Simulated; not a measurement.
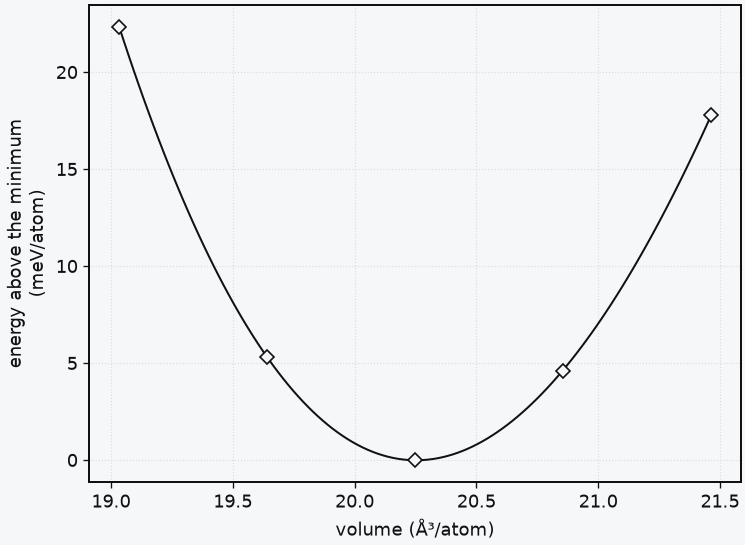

The plot gives the computed energy above the minimum against volume.

Computed with an electronic-structure code: third-order Birch-Murnaghan fit to density functional energies at scaled volumes of the given relaxed cell, shape and atoms relaxed at each volume (as far as symmetry leaves them free); energies count from the fitted minimum; plane waves with PAW datasets, Γ-centred k mesh. Level: r2SCAN, no spin polarisation.

Q: For which of these solids was it computed?
A. GaP, P6_3mc (No. 186)
B. In₂Au, Fm-3m (No. 225)
C. Nb, Im-3m (No. 229)

A: A, GaP: energy above the minimum from 0.0 meV/atom to 22.3 meV/atom, V0 20.25 Å³/atom, B0 87.3 GPa. The others give: Nb, energy above the minimum from 0.0 meV/atom to 38.1 meV/atom, V0 18.04 Å³/atom, B0 173 GPa; In₂Au, energy above the minimum from 0.0 meV/atom to 20.7 meV/atom, V0 23.62 Å³/atom, B0 66.4 GPa.

Run times: 15 of the runs behind this took 4.5 to 99 s of wall time each (median 26 s), on one thread of various Arm Neoverse and Intel Xeon processors. The hosts were shared, and the program was a development build.
